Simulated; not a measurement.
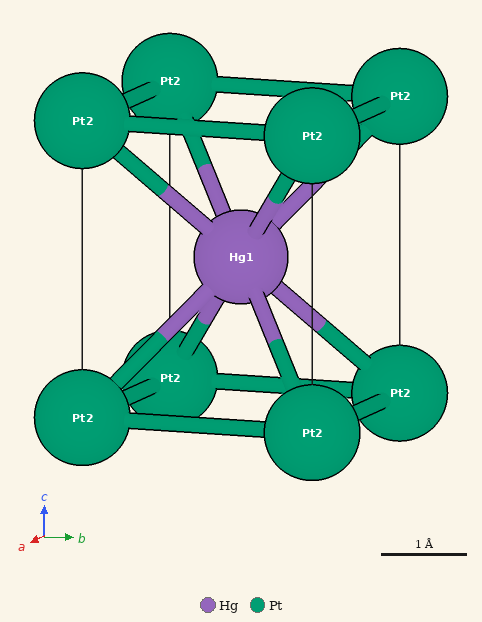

The input geometry of the first run (ball-and-stick view of the cell of the calculation, seen slightly off an axis; atoms are numbered from 1 in the order of the input). Near neighbours in the crystal (not all of them lie inside the picture): Hg has 4 Hg at 2.90 Å and 8 Pt at 2.72 Å; Pt has 8 Hg at 2.72 Å and 4 Pt at 2.90 Å.

**What a change does: single-point calculation on HgPt**

System: HgPt (P4/mmm, 2 atoms in the cell).
Method of the first run: DFT PBE, scalar-relativistic, plane waves, PAW, no spin polarisation.

The structure was made by swapping elements on the sites of another compound; it need not be a known phase. Text and figures count atoms from 1; the logs count them from 0 in places.

Input, the first run:
```yaml
crystal:
  lattice:
    - [2.9038482307, 0.0, 0.0]
    - [0.0, 2.9038482307, 0.0]
    - [0.0, 0.0, 3.5588363442]
  atoms:
    - { symbol: Hg, position: [0.5, 0.5, 0.5] }
    - { symbol: Pt, position: [0.0, 0.0, 0.0] }
basis:
  ecutwfc: 420
kpoints:
  mp_grid: { grid: [14, 14, 12] }
hamiltonian:
  xc: pbe
scf:
  occupations: { method: gaussian, width: 0.1 }
output:
  forces: true
  stress: true
  eigenvalues: true
  populations: true
```

Hardware: 1 thread of an Arm (aarch64) CPU, shared host.

Output, shortened to warnings, some set-up lines, iterations and results (the first run):
```
Basis set: ecut = 420 eV, 575 PW (Γ), exchange–correlation on 40×40×48 points (8 copies of the dense FFT grid, shifted against one another)
Symmetry: 16 space group operations
k-points: 252 of 2352
Initial density: superposition of atomic densities (neutral atoms: chi_scale 0, normalization atom), corrected by the library's trained network
[...]
SCF iter   1: F=—  HF=-26335.660308 eV  |F-HF|=—  |Δ(HF+E_count)|=         —  Δρ=7.12e-3  dr2=1.35e-2  ethr=1.77e-3  ⟨swp⟩=5.0  Hψ=21918  notcnv=0
SCF iter   2: F=—  HF=-26335.659008 eV  |F-HF|=—  |Δ(HF+E_count)|=   1.30e-3  Δρ=3.41e-3  dr2=3.02e-3  ethr=3.56e-5  ⟨swp⟩=1.8  Hψ=8619  notcnv=0
SCF iter   3: F=—  HF=-26335.658238 eV  |F-HF|=—  |Δ(HF+E_count)|=   7.70e-4  Δρ=8.25e-4  dr2=2.75e-4  ethr=7.95e-6  ⟨swp⟩=2.4  Hψ=7863  notcnv=0
SCF iter   4: F=—  HF=-26335.658150 eV  |F-HF|=—  |Δ(HF+E_count)|=   8.87e-5  Δρ=2.08e-4  dr2=2.21e-5  ethr=7.25e-7  ⟨swp⟩=2.6  Hψ=8977  notcnv=0
SCF iter   5: F=—  HF=-26335.658111 eV  |F-HF|=—  |Δ(HF+E_count)|=   3.84e-5  Δρ=4.57e-5  dr2=6.03e-7  ethr=5.81e-8  ⟨swp⟩=2.2  Hψ=8140  notcnv=0
SCF iter   6: F=-26335.658111 eV  HF=-26335.658111 eV  |F-HF|=1.17e-8  |Δ(HF+E_count)|=   6.04e-8  Δρ=1.08e-5  dr2=3.97e-8  ethr=2.63e-10  ⟨swp⟩=5.3  Hψ=23471  notcnv=0
SCF 1 converged in 6 iterations: F = -26335.658111 eV  dr2 = 3.97e-8
SCF converged after 6 iterations
Free energy (F): -26335.658111 eV
Harris-Foulkes:  -26335.658111 eV  (|F-HF|=1.17e-8)
Internal energy: -26335.656713 eV  (E = F + TS)
E sigma→0 (E₀):  -26335.657412 eV
Entropy (-TS):   -0.001398 eV (-0.699 meV/atom)
Fermi energy:    25.027780 eV
--- Per-component energies (eV) ---
  E_band       = -308.434173
  E_kinetic    = 1253.204251
  E_local      = -3227.034123  (includes V_loc(G=0)·N_el)
  E_nonlocal   = 272.802023
  E_hartree    = 1346.452168
  E_xc         = -486.936926
  E_vxc        = -571.711893  (∫ρ·V_xc dr)
  E_paw        = -19398.399933  (= ΣΔE_a)
  E_vpaw       = -728.603346  (= ΣTr[D̂ρ^β])
  E_aug_tail   = 0.001123  (compensation charges beyond the density's cutoff)
  E_ewald      = -6095.745297
  E_smearing   = -0.001398  (= −TS)
  E_closure    = -0.000000  (closes the sum)
  Σ components = -26335.658111   (vs F -26335.658111, Δ=0.00e0)
--- Forces (eV/Å), atoms counted from 1 ---
  atom   1  Hg     0.00000000     0.00000000     0.00000000
  atom   2  Pt    -0.00000000    -0.00000000     0.00000000
  max |Σ_I F_I| component: 4.77e-29 eV/Å
--- Stress (GPa, compression-positive) ---
       44.403799       0.000000       0.000000
        0.000000      44.403799       0.000000
        0.000000       0.000000      48.937014
  P = ⅓ Tr σ = 45.9149 GPa (459.149 kbar)
--- Löwdin populations: 2 sites ---
  site symbol       q [e]
     0     Hg     19.1064
     1     Pt     18.3819
  spilling = 0.013465 (of n_electrons = 38.000000)
```

For the second run the input was changed thus:
```diff
-  mp_grid: { grid: [14, 14, 12] }
+  mp_grid: { grid: [6, 6, 6] }
-  populations: true
```

Predict how the results change.

The free energy of the second run is 13.6 meV per atom higher, which measures how much it depends on this numerical setting. The pressure goes from 45.91 to 46.42 GPa. The number of SCF iterations is the same. The irreducible k-points go from 252 to 40.

Output, shortened to warnings, some set-up lines, iterations and results (the second run):
```
Basis set: ecut = 420 eV, 575 PW (Γ), exchange–correlation on 40×40×48 points (8 copies of the dense FFT grid, shifted against one another)
Symmetry: 16 space group operations
k-points: 40 of 216
Initial density: superposition of atomic densities (neutral atoms: chi_scale 0, normalization atom), corrected by the library's trained network
[...]
SCF iter   1: F=—  HF=-26335.634191 eV  |F-HF|=—  |Δ(HF+E_count)|=         —  Δρ=7.60e-3  dr2=1.61e-2  ethr=1.77e-3  ⟨swp⟩=5.0  Hψ=3493  notcnv=0
SCF iter   2: F=—  HF=-26335.632211 eV  |F-HF|=—  |Δ(HF+E_count)|=   1.98e-3  Δρ=3.74e-3  dr2=4.06e-3  ethr=4.24e-5  ⟨swp⟩=1.4  Hψ=1288  notcnv=0
SCF iter   3: F=—  HF=-26335.631084 eV  |F-HF|=—  |Δ(HF+E_count)|=   1.13e-3  Δρ=8.81e-4  dr2=3.79e-4  ethr=1.07e-5  ⟨swp⟩=2.6  Hψ=1378  notcnv=0
SCF iter   4: F=—  HF=-26335.630952 eV  |F-HF|=—  |Δ(HF+E_count)|=   1.32e-4  Δρ=2.47e-4  dr2=3.07e-5  ethr=9.97e-7  ⟨swp⟩=2.5  Hψ=1385  notcnv=0
SCF iter   5: F=—  HF=-26335.630916 eV  |F-HF|=—  |Δ(HF+E_count)|=   3.69e-5  Δρ=5.10e-5  dr2=6.97e-7  ethr=8.08e-8  ⟨swp⟩=2.0  Hψ=1243  notcnv=0
SCF iter   6: F=-26335.630916 eV  HF=-26335.630916 eV  |F-HF|=3.32e-9  |Δ(HF+E_count)|=   3.40e-8  Δρ=1.01e-5  dr2=2.97e-8  ethr=2.63e-10  ⟨swp⟩=5.5  Hψ=3726  notcnv=0
SCF 1 converged in 6 iterations: F = -26335.630916 eV  dr2 = 2.97e-8
SCF converged after 6 iterations
Free energy (F): -26335.630916 eV
Harris-Foulkes:  -26335.630916 eV  (|F-HF|=3.32e-9)
Internal energy: -26335.627642 eV  (E = F + TS)
E sigma→0 (E₀):  -26335.629279 eV
Entropy (-TS):   -0.003274 eV (-1.637 meV/atom)
Fermi energy:    25.094835 eV
--- Per-component energies (eV) ---
  E_band       = -308.235777
  E_kinetic    = 1253.324904
  E_local      = -3227.365706  (includes V_loc(G=0)·N_el)
  E_nonlocal   = 272.896861
  E_hartree    = 1346.693649
  E_xc         = -486.957043
  E_vxc        = -571.736827  (∫ρ·V_xc dr)
  E_paw        = -19398.476133  (= ΣΔE_a)
  E_vpaw       = -728.746325  (= ΣTr[D̂ρ^β])
  E_aug_tail   = 0.001123  (compensation charges beyond the density's cutoff)
  E_ewald      = -6095.745297
  E_smearing   = -0.003274  (= −TS)
  E_closure    = 0.000000  (closes the sum)
  Σ components = -26335.630916   (vs F -26335.630916, Δ=0.00e0)
--- Forces (eV/Å), atoms counted from 1 ---
  atom   1  Hg     0.00000000     0.00000000     0.00000000
  atom   2  Pt    -0.00000000    -0.00000000     0.00000000
  max |Σ_I F_I| component: 1.18e-29 eV/Å
--- Stress (GPa, compression-positive) ---
       44.546153       0.000000       0.000000
        0.000000      44.546153       0.000000
        0.000000       0.000000      50.179698
  P = ⅓ Tr σ = 46.4240 GPa (464.240 kbar)
```

The two runs side by side:

```tsv
quantity	the first run	the second run
outcome	converged	converged
free energy per atom (eV)	−13167.8291	−13167.8155
energy per atom, smearing taken to zero (eV)	−13167.8287	−13167.8146
gap on the mesh (eV)	0.00	0.00
pressure (GPa)	45.91	46.42
largest force (eV/Å)	0.000	0.000
SCF iterations	6	6
irreducible k-points	252	40
plane waves at Γ	575	575
wall time (shared host)	9.9 s	1.6 s
```

For both runs: Spin–orbit coupling is left out, which matters for Hg and Pt. The cell is under a pressure of 46 GPa at this level, so it is not at its volume of zero pressure.
